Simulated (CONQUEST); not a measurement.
## Single-point calculation at one volume of an equation of state, with input and output: Cu

The run: single-point calculation at one volume of an equation of state of Cu (Fm-3m, 2 atoms in the cell). Method and program: Kohn-Sham DFT of a periodic cell, PBE, PseudoDojo NC PBE, no spin polarisation (CONQUEST 1.3).

The structure derives from an entry of the Crystallography Open Database. It belongs to a series of runs on one base structure; here: volume scaled by 0.94.

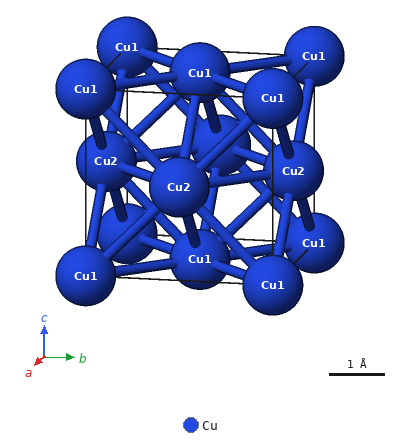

*The structure as given in the input (ball-and-stick view of the cell 2 times as large as that of the calculation, set on its symmetry axes, seen slightly off an axis; atoms are numbered from 1 in the order of the input).*

Near neighbours in the crystal (not all of them lie inside the picture): Cu has 12 Cu at 2.50 Å.

Input file:
```
IO.Title Cu
IO.Coordinates coords.dat
IO.FractionalAtomicCoords T
IO.Iprint 2
IO.Iprint_init 1
General.NumberOfSpecies 1
General.PseudopotentialType hamann
AtomMove.TypeOfRun static
AtomMove.FullStress T
Grid.PointsAlongX 32
Grid.PointsAlongY 32
Grid.PointsAlongZ 40
DM.SolutionMethod diagon
Diag.MPMesh T
Diag.GammaCentred T
Diag.MPMeshX 9
Diag.MPMeshY 9
Diag.MPMeshZ 6
Diag.kT 0.00183747
minE.SCTolerance 1e-6
SC.MaxIters 100
IO.AtomChargeOutput T
%block ChemicalSpeciesLabel
1 63.550 Cu
%endblock
```

Machine: 1 thread of Intel Xeon (Sapphire Rapids), 16 GiB of memory available, shared host.

Run as:
```bash
Conquest
```

Output:
```
Simulation cell dimensions:     4.7319 a0 x     4.7319 a0 x     6.6919 a0

      Atomic coordinates (a0)
         Atom         X         Y         Z  Species
            1    0.0000    0.0000    0.0000        1
            2    2.3659    2.3659    3.3460        1

         Monkhorst-Pack mesh:   9 x   9 x   6 gamma-centred
        This calculation includes non-local pseudopotentials,
         with a maximum core radius of      7.11619042

    Job title: Cu
    Job to be run: static calculation

    Ground state search:
      Support functions represented with PAO basis
      1:1 PAO to SF mapping
      Non-spin-polarised electrons
      Solving for the K matrix using diagonalisation
      Using Fermi-Dirac smearing

    Integration grid size:     32 x   32 x   40

    Integration grid spacing:  0.148 a0 x 0.148 a0 x 0.167 a0

    Number of species:  1
    --------------------------------------------------------
    |   #  mass (au)  Charge (e)  SF Rad (a0)  NSF  Label  |
    --------------------------------------------------------
    |   1     63.550      19.000        7.361   19  Cu     |
    --------------------------------------------------------
          SCF tolerance:                 0.00000100
          SCF iterations:               100

    The functional used will be GGA PBE96

           radial cut-off to be used is taken to be max PAO cut-off radius for this species:    7.116190

           greatest ang. mom. for making density from PAOs:  2
    Minimum blocs/proc is      640. Maximum blocs/proc is      640
    set_atom_dens: In set_atomic_density, electrons :      38.000000000000
 matrix_size & matrix_size_padH =           38          38

    Screened ion int: energy:    -327.444144154020 Ha

    new_SC_potl: Starting.  Tolerance:  0.10000E-05

    PulayMixSC: Starting Pulay mixing, A_up =  0.500 A_dn =  0.500
    PulayMixSC: Spin non-polarised calculation.
          Harris-Foulkes Energy            :      -379.273368051307784 Ha
          GroundState Energy (E-(1/2)TS)   :      -379.273500494982613 Ha
          Free Energy (E-TS)               :      -379.273632938657443 Ha
          DFT Total Energy                 :      -379.055579560313163 Ha
          Total number of electrons        :        38.000000000000362
    PulayMixSC: Pulay iteration     1 residual:              0.73884E-02
          Harris-Foulkes Energy            :      -379.210486086424567 Ha
          GroundState Energy (E-(1/2)TS)   :      -379.210588874592702 Ha
          Free Energy (E-TS)               :      -379.210691662760837 Ha
          DFT Total Energy                 :      -379.178359647976890 Ha
          Total number of electrons        :        38.000008293844559
    PulayMixSC: Pulay iteration     2 residual:              0.29213E-02
          Harris-Foulkes Energy            :      -379.197986649501615 Ha
          GroundState Energy (E-(1/2)TS)   :      -379.198105561558577 Ha
          Free Energy (E-TS)               :      -379.198224473615539 Ha
          DFT Total Energy                 :      -379.197800180649210 Ha
          Total number of electrons        :        38.000012629780755
    PulayMixSC: Pulay iteration     3 residual:              0.36029E-03
          Harris-Foulkes Energy            :      -379.197892930713124 Ha
          GroundState Energy (E-(1/2)TS)   :      -379.198017159340452 Ha
          Free Energy (E-TS)               :      -379.198141387967780 Ha
          DFT Total Energy                 :      -379.197833982664804 Ha
          Total number of electrons        :        38.000017045620517
    PulayMixSC: Pulay iteration     4 residual:              0.12014E-03
          Harris-Foulkes Energy            :      -379.197875004560615 Ha
          GroundState Energy (E-(1/2)TS)   :      -379.197997231488557 Ha
          Free Energy (E-TS)               :      -379.198119458416500 Ha
          DFT Total Energy                 :      -379.197874982789358 Ha
          Total number of electrons        :        38.000018285192816
    PulayMixSC: Pulay iteration     5 residual:              0.37149E-05
          Harris-Foulkes Energy            :      -379.197875220877904 Ha
          GroundState Energy (E-(1/2)TS)   :      -379.197997368993583 Ha
          Free Energy (E-TS)               :      -379.198119517109262 Ha
          DFT Total Energy                 :      -379.197875217989690 Ha
          Total number of electrons        :        38.000020059233215
    PulayMixSC: Pulay iteration     6 residual:              0.90129E-06
    PulayMixSC: Reached SCF tolerance of  0.90129E-06 after      6 iterations
      | Number of electrons      =        38.000020
      |* band energy as 2Tr[K.H] =       -57.089626596783965 Ha
      |  screened ion-ion energy =      -327.444144154019796 Ha
      |  Ha correction           =         3.754768993234449 Ha
      |  XC correction           =         1.581149837198166 Ha
      | GS Energy as E-(1/2)TS   =      -379.197997368993583 Ha
      | Free Energy as E-TS      =      -379.198119517109262 Ha
      |* Harris-Foulkes energy   =      -379.197875220877904 Ha
      |* DFT total energy        =      -379.197875217989690 Ha
      |  estimated accuracy      =        -0.000000002888214 Ha

    force: Forces on atoms (Ha/a0)
    force:  Atom   X              Y              Z
    force:     1  -0.0000000000  -0.0000000000  -0.0000000000
    force:     2  -0.0000000000   0.0000000000  -0.0000000000

    force: Maximum force :        0.00000000(Ha/a0) on atom         1 in z direction
    force: Force Residual:        0.00000000 Ha/a0
    force: Total stress:        -11.72895434     0.00000000     0.00000000 GPa
                             0.00000000   -11.72895434    -0.00000000
                            -0.00000000    -0.00000000   -11.99182269
    force: Average pressure:     11.81657712 GPa

    force: Finished force
    get_E_and_F: Change in energy during last step of electronic optimisation: -0.21632E-06

    BIBLIOGRAPHY: Please consider citing the following references in the conquest.bib file

    CONQUEST:         Bowler2002pt, Miyazaki2004, Nakata2020
    Basis:            Bowler2019
    DM:               Bowler:2006xr
    Pseudopotentials: Hamann2013, Bowler2019
    XC functional:    Perdew1996
```

File coords.dat:
```
    4.7318916176     0.0000000000     0.0000000000
    0.0000000000     4.7318916176     0.0000000000
    0.0000000000     0.0000000000     6.6919053014
2
  0.0000000000   0.0000000000   0.0000000000 1 T T T
  0.5000000000   0.5000000000   0.5000000000 1 T T T
```

Key numbers:

| quantity | value |
| --- | --- |
| outcome | converged |
| space group (tolerance 0.01 Å) | Fm-3m (225) |
| electrons treated | 38 |
| free energy | −10318.5065 eV |
| Fermi energy | −4.696 eV |
| gap on the k-point mesh | none (metallic) |
| pressure | 11.82 GPa |
| largest force (length of the vector) | under 0.001 eV/Å |
| wall time | 74 s |
| peak memory | 0.69 GiB |

Remarks:

The cell is under a pressure of 11.8 GPa at this level, so it is not at its volume of zero pressure.
